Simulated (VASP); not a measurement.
**CrB4: density-of-states run (part 1 of 2)**

CrB4 (5 atoms in the cell), computed with Kohn-Sham DFT of a periodic cell, r2SCAN, DFT+U, VASP PAW PBE potentials, recommended, spin-polarised (VASP 6.6.1).

The structure derives from an entry of the Crystallography Open Database. It belongs to a series of runs on one base structure; here: U = 4.

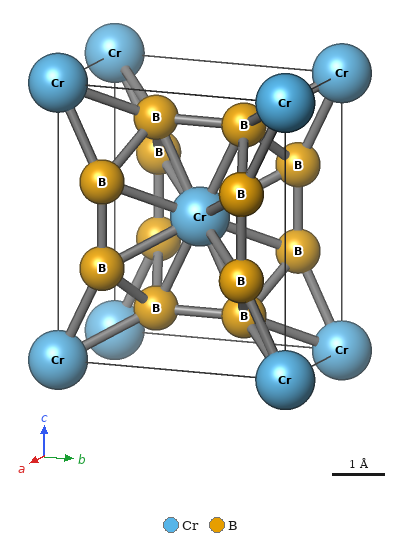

*The structure (ball-and-stick view of the cell 2 times as large as that of the calculation, set on its symmetry axes, seen slightly off an axis).*

## INCAR
```
PREC = Accurate
ENCUT = 520
EDIFF = 1E-6
ISMEAR = -5
SIGMA = 0.05
LREAL = False
LASPH = True
NELM = 150
ALGO = Normal
ISIF = 2
LWAVE = False
LCHARG = False
ISPIN = 2
MAGMOM = 3 0 0 0 0
LORBIT = 11
LMAXMIX = 4
LDAU = True
LDAUTYPE = 2
LDAUL = 2 -1
LDAUU = 4 0
LDAUJ = 0 0
LDAUPRINT = 1
METAGGA = R2SCAN
LMIXTAU = True
NBANDS = 24
NEDOS = 1001
```

## KPOINTS
```
regular mesh
0
Gamma
  8 8 8
```

## POSCAR
```
CrB4
1.0
   -1.4358500000      2.3741000000      2.7428000000
    1.4358500000     -2.3741000000      2.7428000000
    1.4358500000      2.3741000000     -2.7428000000
Cr B
1 4
Direct
    0.0000000000      0.0000000000      0.0000000000
    0.5374000000      0.3441000000      0.1933000000
    0.4626000000      0.6559000000      0.8067000000
    0.8492000000      0.6559000000      0.1933000000
    0.1508000000      0.3441000000      0.8067000000
```

Hardware: 1 thread of Intel Xeon (Granite Rapids), 64 GiB of memory available, shared host.

Launch command:
```bash
cat potpaw_PBE.64/Cr_pv/POTCAR potpaw_PBE.64/B/POTCAR > POTCAR
mpirun -np 1 vasp_std > vasp.out
```

## OSZICAR
```
N       E                     dE             d eps       ncg     rms          rms(c)
DAV:   1     0.165931983995E+03    0.16593E+03   -0.12053E+04  9128   0.104E+03
DAV:   2    -0.425390599761E+02   -0.20847E+03   -0.19777E+03 10096   0.311E+02
DAV:   3    -0.504559416483E+02   -0.79169E+01   -0.78202E+01 11576   0.635E+01
DAV:   4    -0.505210448853E+02   -0.65103E-01   -0.65001E-01 10112   0.575E+00
DAV:   5    -0.505215642889E+02   -0.51940E-03   -0.51947E-03 11616   0.513E-01    0.314E+01
DAV:   6    -0.490423111548E+02    0.14793E+01   -0.10862E+02 10024   0.799E+01    0.487E+02
DAV:   7    -0.473716666220E+02    0.16706E+01   -0.79847E+00 10520   0.141E+01    0.271E+01
DAV:   8    -0.410073173395E+02    0.63643E+01   -0.40780E+01 10664   0.576E+01    0.756E+00
DAV:   9    -0.407234739648E+02    0.28384E+00   -0.24536E+00  9896   0.943E+00    0.435E+00
DAV:  10    -0.408054666497E+02   -0.81993E-01   -0.27944E-01 10840   0.313E+00    0.354E+00
DAV:  11    -0.408379503015E+02   -0.32484E-01   -0.79068E-02 10728   0.177E+00    0.306E+00
DAV:  12    -0.408531732049E+02   -0.15223E-01   -0.46099E-02 10744   0.975E-01    0.314E+00
DAV:  13    -0.408644152193E+02   -0.11242E-01   -0.51219E-02 11120   0.790E-01    0.306E+00
DAV:  14    -0.408726216567E+02   -0.82064E-02   -0.50539E-02 10520   0.801E-01    0.303E+00
DAV:  15    -0.408805613461E+02   -0.79397E-02   -0.13430E-01 10616   0.133E+00    0.282E+00
DAV:  16    -0.408819216169E+02   -0.13603E-02   -0.12398E-02 10816   0.526E-01    0.271E+00
DAV:  17    -0.408820610994E+02   -0.13948E-03   -0.14429E-03 11024   0.162E-01    0.266E+00
DAV:  18    -0.408821784941E+02   -0.11739E-03   -0.79607E-03 11672   0.341E-01    0.253E+00
DAV:  19    -0.408820492115E+02    0.12928E-03   -0.30677E-03 11232   0.222E-01    0.241E+00
DAV:  20    -0.408820763063E+02   -0.27095E-04   -0.17697E-04  9928   0.775E-02    0.236E+00
DAV:  21    -0.408820190533E+02    0.57253E-04   -0.31454E-04 11128   0.638E-02    0.223E+00
DAV:  22    -0.408818729690E+02    0.14608E-03   -0.83170E-04 10928   0.109E-01    0.206E+00
DAV:  23    -0.408818414498E+02    0.31519E-04   -0.54508E-05 10824   0.350E-02    0.198E+00
DAV:  24    -0.408818542577E+02   -0.12808E-04   -0.10171E-05  9032   0.176E-02    0.191E+00
DAV:  25    -0.408818744921E+02   -0.20234E-04   -0.35042E-05  9344   0.202E-02    0.166E+00
DAV:  26    -0.408818874783E+02   -0.12986E-04   -0.59589E-05  9880   0.272E-02    0.137E+00
DAV:  27    -0.408819635476E+02   -0.76069E-04   -0.12056E-04 10232   0.395E-02    0.930E-01
DAV:  28    -0.408820007739E+02   -0.37226E-04   -0.10785E-04 10632   0.377E-02    0.488E-01
DAV:  29    -0.408820722120E+02   -0.71438E-04   -0.74499E-05 10640   0.331E-02    0.155E-01
DAV:  30    -0.408820733981E+02   -0.11861E-05   -0.11711E-05  9168   0.144E-02    0.399E-02
DAV:  31    -0.408820767422E+02   -0.33441E-05   -0.78402E-07  4912   0.478E-03    0.205E-02
DAV:  32    -0.408820792082E+02   -0.24660E-05   -0.70352E-07  4584   0.344E-03    0.486E-03
DAV:  33    -0.408820811857E+02   -0.19775E-05   -0.28247E-07  4560   0.225E-03    0.801E-03
DAV:  34    -0.408820815347E+02   -0.34896E-06   -0.10724E-07  4560   0.119E-03
   1 F= -.40882082E+02 E0= -.40882082E+02  d E =0.000000E+00  mag=     0.0013
```

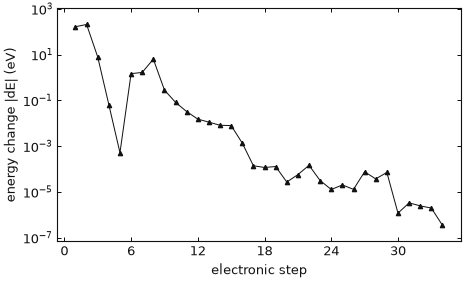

*Convergence of the self-consistent field: energy change |dE| against the electronic step.*

It takes 34 electronic steps. The density is held fixed in the first few steps, and dE rises again when its update begins.

## Parts of OUTCAR
```
PREC = Accurate
   ENCUT = 520
   EDIFF = 1E-6
   ISMEAR = -5
   LREAL = False
   LASPH = True
   NELM = 150
   ISIF = 2
   ISPIN = 2
   LORBIT = 11
   METAGGA = R2SCAN

 ion  position               nearest neighbor table
   1  0.000  0.000  0.000-   2 2.10   4 2.10   5 2.10   3 2.10   2 2.22   3 2.22   3 2.22   4 2.22
                             4 2.22   5 2.22   2 2.22   5 2.22
   2  0.537  0.344  0.193-   4 1.71   5 1.84   3 1.85   3 1.85   1 2.10   1 2.22   1 2.22
   3  0.463  0.656  0.807-   5 1.71   4 1.84   2 1.85   2 1.85   1 2.10   1 2.22   1 2.22
   4  0.849  0.656  0.193-   2 1.71   3 1.84   5 1.85   5 1.85   1 2.10   1 2.22   1 2.22
   5  0.151  0.344  0.807-   3 1.71   2 1.84   4 1.85   4 1.85   1 2.10   1 2.22   1 2.22

  LATTYP: Found a body centered orthorhombic cell.
 ALAT       =     2.8717000000
 B/A-ratio  =     1.6534456942
 C/A-ratio  =     1.9102273914

  Lattice vectors:

 A1 = (  -1.4358500000,   2.3741000000,   2.7428000000)
 A2 = (   1.4358500000,  -2.3741000000,   2.7428000000)
 A3 = (   1.4358500000,   2.3741000000,  -2.7428000000)

Analysis of symmetry for initial positions (statically):
=====================================================================
 Subroutine PRICEL returns:
 Original cell was already a primitive cell.

 Routine SETGRP: Setting up the symmetry group for a
 body centered orthorhombic supercell.

 Subroutine GETGRP returns: Found  8 space group operations
 (whereof  8 operations were pure point group operations)
 out of a pool of  8 trial point group operations.

The static configuration has the point symmetry D_2h.

Analysis of symmetry for dynamics (positions and initial velocities):
=====================================================================
 Subroutine PRICEL returns:
 Original cell was already a primitive cell.

 Routine SETGRP: Setting up the symmetry group for a
 body centered orthorhombic supercell.

 Subroutine GETGRP returns: Found  8 space group operations
 (whereof  8 operations were pure point group operations)
 out of a pool of  8 trial point group operations.

The dynamic configuration has the point symmetry D_2h.

Analysis of structural, dynamic, and magnetic symmetry:
=====================================================================
 Subroutine PRICEL returns:
 Original cell was already a primitive cell.

 Routine SETGRP: Setting up the symmetry group for a
 body centered orthorhombic supercell.

 Subroutine GETGRP returns: Found  8 space group operations
 (whereof  8 operations were pure point group operations)
 out of a pool of  8 trial point group operations.

The overall configuration has the point symmetry D_2h.

 Subroutine INISYM returns: Found  8 space group operations
 (whereof  8 operations are pure point group operations),
 and found     1 'primitive' translations

----------------------------------------------------------------------------------------

                                     Primitive cell

  volume of cell :      37.3992

  direct lattice vectors                    reciprocal lattice vectors
    -1.435850000  2.374100000  2.742800000     0.000000000  0.210606124  0.182295464
     1.435850000 -2.374100000  2.742800000     0.348225790  0.000000000  0.182295464
     1.435850000  2.374100000 -2.742800000     0.348225790  0.210606124  0.000000000

  length of vectors
     3.901405884  3.901405884  3.901405884     0.278543670  0.393055768  0.406959630

  position of ions in fractional coordinates (direct lattice)
     0.000000000  0.000000000  0.000000000
     0.537400000  0.344100000  0.193300000
     0.462600000  0.655900000  0.806700000
     0.849200000  0.655900000  0.193300000
     0.150800000  0.344100000  0.806700000

  ion indices of the primitive-cell ions
   primitive index   ion index
                 1           1
                 2           2
                 3           3
                 4           4
                 5           5

----------------------------------------------------------------------------------------

 KPOINTS: regular mesh

Automatic generation of k-mesh.
 Grid dimensions read from file:
 generate k-points for:    8    8    8

 Generating k-lattice:

  Cartesian coordinates                     Fractional coordinates (reciprocal lattice)
     0.000000000  0.026325766  0.022786933     0.125000000 -0.000000000  0.000000000
     0.043528224  0.000000000  0.022786933     0.000000000  0.125000000  0.000000000
     0.043528224  0.026325766  0.000000000     0.000000000 -0.000000000  0.125000000

  Length of vectors
     0.034817959  0.049131971  0.050869954

  Shift w.r.t. Gamma in fractional coordinates (k-lattice)
     0.000000000  0.000000000  0.000000000

 TETIRR: Found   1280 inequivalent tetrahedra from     3072

 Subroutine IBZKPT returns following result:
 ===========================================

 Found     95 irreducible k-points:

 Following reciprocal coordinates:
            Coordinates               Weight
  0.000000  0.000000  0.000000      1.000000
  0.125000 -0.000000  0.000000      4.000000
  0.250000 -0.000000  0.000000      4.000000
  0.375000  0.000000  0.000000      4.000000
  0.500000 -0.000000  0.000000      2.000000
  0.000000  0.125000  0.000000      4.000000
  0.125000  0.125000  0.000000      8.000000
  0.250000  0.125000  0.000000      8.000000
  0.375000  0.125000  0.000000      8.000000
  0.500000  0.125000  0.000000      8.000000
 -0.375000  0.125000  0.000000      8.000000
 -0.250000  0.125000 -0.000000      8.000000
 -0.125000  0.125000 -0.000000      4.000000
  0.000000  0.250000  0.000000      4.000000
  0.125000  0.250000  0.000000      8.000000
  0.250000  0.250000  0.000000      8.000000
  0.375000  0.250000  0.000000      8.000000
  0.500000  0.250000  0.000000      8.000000
 -0.375000  0.250000 -0.000000      8.000000
 -0.250000  0.250000 -0.000000      4.000000
 -0.125000  0.250000 -0.000000      8.000000
  0.000000  0.375000  0.000000      4.000000
  0.125000  0.375000  0.000000      8.000000
  0.250000  0.375000  0.000000      8.000000
 [... further k-points ...]
   k-points           NKPTS =     95   k-points in BZ     NKDIM =     95   number of bands    NBANDS=     24
   number of dos      NEDOS =   1001   number of ions     NIONS =      5
   total plane-waves  NPLWV =  27000
   dimension x,y,z NGX =    30 NGY =   30 NGZ =   30
   dimension x,y,z NGXF=    60 NGYF=   60 NGZF=   60
   ions per type =               1   4
   NGX,Y,Z   is equivalent  to a cutoff of  12.78, 12.78, 12.78 a.u.
   NGXF,Y,Z  is equivalent  to a cutoff of  25.57, 25.57, 25.57 a.u.
 SYSTEM =  unknown system
   PREC   = accura    normal or accurate (medium, high low for compatibility)
   ISTART =      0    job   : 0-new  1-cont  2-samecut
   ICHARG =      2    charge: 1-file 2-atom 10-const
   ISPIN  =      2    spin polarized calculation?
   LNONCOLLINEAR =      F non collinear calculations
   LSORBIT =      F    spin-orbit coupling
   LASPH  =      T    aspherical Exc in radial PAW
   ENCUT  =  520.0 eV  38.22 Ry    6.18 a.u.   7.25  7.25  7.25*2*pi/ulx,y,z
   NELM   =    150;   NELMIN=  2; NELMDL= -5     # of ELM steps
   EDIFF  = 0.1E-05   stopping-criterion for ELM
   LREAL  =      F    real-space projection
   EDIFFG = 0.1E-04   stopping-criterion for IOM
   NSW    =      0    number of steps for IOM
   IBRION =     -1    ionic relax: 0-MD 1-quasi-New 2-CG
   NFREE  =      0    steps in history (QN), initial steepest desc. (CG)
   ISIF   =      2    stress and relaxation
   ISYM   =      2    0-nonsym 1-usesym 2-fastsym
   POTIM  = 0.5000    time-step for ionic-motion
   TEBEG  =    0.0;   TEEND  =   0.0 temperature during run
   PSTRESS=    0.0 pullay stress
   NELECT =      24.0000    total number of electrons
   NUPDOWN=      -1.0000    fix difference up-down
   EMIN   =  10.00;   EMAX   =-10.00  energy-range for DOS
   EFERMI =   0.00;   METHOD = LEGACY
   ISMEAR =    -5;   SIGMA  =   0.05  broadening in eV -4-tet -1-fermi 0-gaus
   EFERMI_NEDOS =   21; number of points for ismear=-14 and -15
   IALGO  =     38    algorithm
   IMIX   =      4    mixing-type and parameters
     AMIX     =   0.40;   BMIX     =  1.00
     AMIX_MAG =   1.60;   BMIX_MAG =  1.00
  volume/ion in A,a.u.               =       7.48        50.48
  Fermi-wavevector in a.u.,A,eV,Ry     =   1.412075  2.668435 27.129425  1.993957
  Thomas-Fermi vector in A             =   2.533861
   LORBIT       =     11    0 simple, 1 ext, 2 COOP (PROOUT), +10 PAW based schemes
 LDA+U is selected, type is set to LDAUTYPE =  2
   angular momentum for each species LDAUL =     2   -1
   U (eV)           for each species LDAUU =   4.0  0.0
   J (eV)           for each species LDAUJ =   0.0  0.0
   METAGGA = R2SCAN    functional components
   LHFCALC =     F    Hartree Fock is set to
   AEXX    =    0.0000 exact exchange contribution
   IVDW    =     0    specifies the selected vdW correction
   LEPSILON=     F    determine dielectric tensor
   LRPA    =     F    only Hartree local field effects (RPA)
 spin polarized calculation
 Fermi weights with tetrahedron method with Bloechl corrections
  energy-cutoff  :      520.00
  volume of cell :       37.40
 maximum number of plane-waves:      1023
 NGX is ok and might be reduce to    30
   NGX = 15   NGY = 15   NGZ = 15

 number of electron      23.9999993 magnetization      -0.0002921

atom =   1  type =  1  l = 2

 onsite density matrix

spin component  1

  0.3898  0.0000  0.0000  0.0000  0.0000
  0.0000  0.4093  0.0000  0.0000 -0.0000
  0.0000  0.0000  0.4210  0.0000  0.1600
  0.0000  0.0000  0.0000  0.5369  0.0000
  0.0000 -0.0000  0.1600  0.0000  0.5024

spin component  2

  0.4275 -0.0000  0.0000  0.0000  0.0000
 -0.0000  0.4076  0.0000  0.0000 -0.0000
  0.0000  0.0000  0.4628  0.0000  0.0758
  0.0000  0.0000  0.0000  0.6434  0.0000
  0.0000 -0.0000  0.0758  0.0000  0.3276

 occupancies and eigenvectors

  o =  0.2937  v =  0.0000  0.0000  0.0000  0.0000  0.0000  0.0000 -0.0000 -0.4089 -0.0000  0.9126      0.0000  0.0000  0.0000  0.0000  0.0000  0.0000  0.0000  0.0000  0.0000  0.0000
  o =  0.2966  v =  0.0000  0.0000 -0.7895  0.0000  0.6138  0.0000  0.0000  0.0000  0.0000  0.0000      0.0000  0.0000  0.0000  0.0000  0.0000  0.0000  0.0000  0.0000  0.0000  0.0000
  o =  0.3898  v =  1.0000  0.0000  0.0000  0.0000  0.0000  0.0000  0.0000  0.0000  0.0000  0.0000      0.0000  0.0000  0.0000  0.0000  0.0000  0.0000  0.0000  0.0000  0.0000  0.0000
  o =  0.4076  v =  0.0000  0.0000  0.0000  0.0000  0.0000  0.0000  1.0000  0.0000  0.0000  0.0000      0.0000  0.0000  0.0000  0.0000  0.0000  0.0000  0.0000  0.0000  0.0000  0.0000
  o =  0.4093  v =  0.0000 -1.0000 -0.0000 -0.0000  0.0000  0.0000  0.0000  0.0000  0.0000  0.0000      0.0000  0.0000  0.0000  0.0000  0.0000  0.0000  0.0000  0.0000  0.0000  0.0000
  o =  0.4275  v =  0.0000  0.0000  0.0000  0.0000  0.0000  1.0000  0.0000  0.0000  0.0000  0.0000      0.0000  0.0000  0.0000  0.0000  0.0000  0.0000  0.0000  0.0000  0.0000  0.0000
  o =  0.4967  v =  0.0000  0.0000  0.0000  0.0000  0.0000  0.0000  0.0000 -0.9126  0.0000 -0.4089      0.0000  0.0000  0.0000  0.0000  0.0000  0.0000  0.0000  0.0000  0.0000  0.0000
  o =  0.5369  v =  0.0000  0.0000 -0.0000 -1.0000  0.0000  0.0000  0.0000  0.0000  0.0000  0.0000      0.0000  0.0000  0.0000  0.0000  0.0000  0.0000  0.0000  0.0000  0.0000  0.0000
  o =  0.6267  v =  0.0000  0.0000 -0.6138  0.0000 -0.7895  0.0000  0.0000  0.0000  0.0000  0.0000      0.0000  0.0000  0.0000  0.0000  0.0000  0.0000  0.0000  0.0000  0.0000  0.0000
  o =  0.6434  v =  0.0000  0.0000  0.0000  0.0000  0.0000  0.0000  0.0000 -0.0000 -1.0000 -0.0000      0.0000  0.0000  0.0000  0.0000  0.0000  0.0000  0.0000  0.0000  0.0000  0.0000

 number of electron      23.9999993 magnetization       0.0012383

 Free energy of the ion-electron system (eV)
  ---------------------------------------------------
  ext. energy  EPLUGINS =         0.00000000
  ---------------------------------------------------
  free energy    TOTEN  =       -40.88208153 eV
```

Run time: the VASP run behind this (5 atoms in its input) took 14 min on one MPI rank of Intel Xeon 6975P-C (Granite Rapids). The machine was shared with other jobs, which can slow a run.
